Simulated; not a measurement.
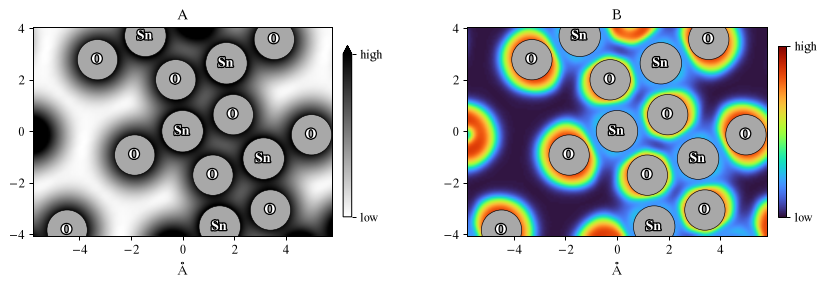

SnO$_{2}$: 2 fields on the (010) plane of the conventional cell, with unlabelled colour scales. Grey discs cover the atomic cores.

Space group C2/m; a cell that goes back to a database of computed crystals (as listed there, or changed since), not necessarily the ambient phase; not relaxed (largest force 0.7 eV/Å).

These are results of DFT LDA, scalar-relativistic, plane waves, PAW, not measurements.

Question: Match the panels to the quantities (electron localisation function and valence pseudo-density).

Answer: Panel A: valence pseudo-density. Panel B: electron localisation function. From the grid: Sn–O (2.01 Å): the density is about 0.74 e/Å³ at the midpoint; the ELF peaks at about 0.80 in the valence shell of O, 0.6 Å from its nucleus, and is about 0.25 at the midpoint; no shared electron pair shows on this line. Sn–O (2.07 Å): the density is about 0.67 e/Å³ at the midpoint; the ELF peaks at about 0.80 in the valence shell of O, 0.6 Å from its nucleus, and is about 0.25 at the midpoint; no localised pair shows between them.

A run of the LDA single point behind this (6 atoms in its input) needed 29 s of wall time on 2 threads of Intel Xeon Platinum 8375C (Ice Lake), with a peak memory of 0.77 GiB. The host was shared, so the time is rough. The program was a development build.
